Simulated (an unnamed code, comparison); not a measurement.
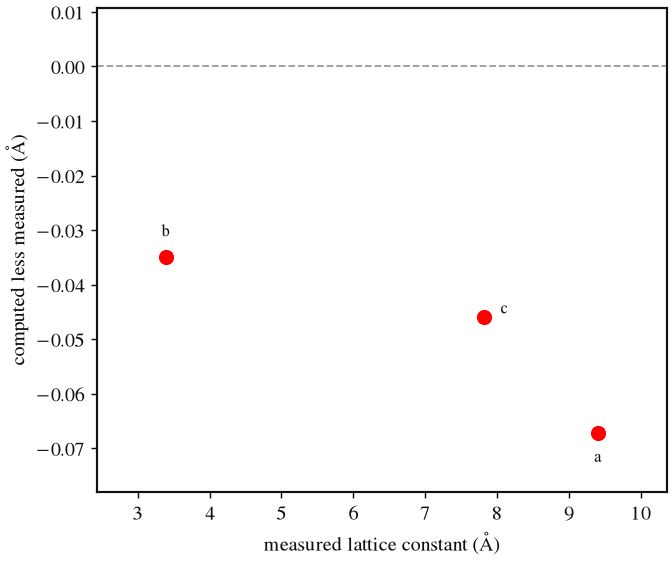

Caption: Comparison of calculated and measured values of the lattice constant for NbAs₂ (monoclinic OsGe2-type), space group C2/m (No. 12). The deviations are plotted against the measured values.

The measurement: powder XRD, Rietveld refinement; powder.

The mean deviation, computed less measured, is −0.049 Å and the mean absolute deviation 0.049 Å; every computed value is too low. The largest miss is that of a: 9.334 computed against 9.402 Å measured. The values, computed (measured): a 9.334 (9.402); b 3.360 (3.395); c 7.775 (7.821).

Calculation (unnamed code): density functional and related methods for the ideal system with static nuclei, beside a published experiment.

```csv
setting,value
method,PBEsol
wave cutoff,420 eV
k mesh,12x12x6
```

Keep in mind: about the measurement of a: possible arsenic vacancies in the samples; measurement temperature not stated; same cell edge in the same C2/m setting; measured at an unstated temperature, computed for static nuclei; about the measurement of b: possible arsenic vacancies in the samples; measurement temperature not stated; same cell edge in the same C2/m setting; measured at an unstated temperature, computed for static nuclei; about the measurement of c: possible arsenic vacancies in the samples; measurement temperature not stated; same cell edge in the same C2/m setting; measured at an unstated temperature, computed for static nuclei.

Notes kept with the whole set of runs made for this paper; some concern runs or levels that aren't shown here:
- Warning in the output of PBE, cutoff lowered to 240 eV probe on 6×6×4, PBE, cutoff lowered to 240 eV relax on 12×12×6, PBE, cutoff lowered to 240 eV tightm on 12×12×6: Warning: basis.ecutwfc = 240 eV is below the records' recommended 420 eV, and the density's cutoff is lower with it unless basis.ecutrho_ratio is high enough to keep the records' density cutoff: compare with a run at a higher cutoff
- The HSE06 run 'single point' ended as timeout.
- The levels marked 'coarse k mesh' or 'cutoff lowered' are unconverged on purpose, to show what the saving costs.
- The runs used are flagged as follows: the cutoff lies below the one recommended for the datasets (PBE, cutoff lowered to 240 eV probe on 6×6×4, PBE, cutoff lowered to 240 eV relax on 12×12×6, PBE, cutoff lowered to 240 eV tightm on 12×12×6).
- The levels differ in their occupations: smearing of 0.15 eV for PBE, coarse k mesh, PBE, cutoff lowered to 240 eV, PBE, PBEsol; smearing of 0.1 eV for LDA, PBE+D3(BJ), r2SCAN.

Wall-clock times with 6 atoms in the input, where recorded: PBEsol single point, 3.6 s on 4 threads; PBE single point (2 runs), 3.4 to 6.8 s each on 2 threads; PBE+D3(BJ) cell relaxation, 92 s on 4 threads; PBE cell relaxation (5 runs), 23 s to 7.1 min each on 2 to 4 threads; PBEsol cell relaxation (2 runs), 1.8 to 2.2 min each on 4 threads; LDA cell relaxation, 2.1 min on 4 threads; r2SCAN cell relaxation, 3.7 min on 4 threads. They ran on various Arm Neoverse and Intel Xeon processors. Launch command of the longest: `dft run input.yaml --threads 2 --pin off --max-ram 5120MiB --backend cpu --events-out ev --progress --plain --runs-dir out`. This isn't a like-for-like benchmark. The hosts were shared with other jobs. The unnamed code was a development build.
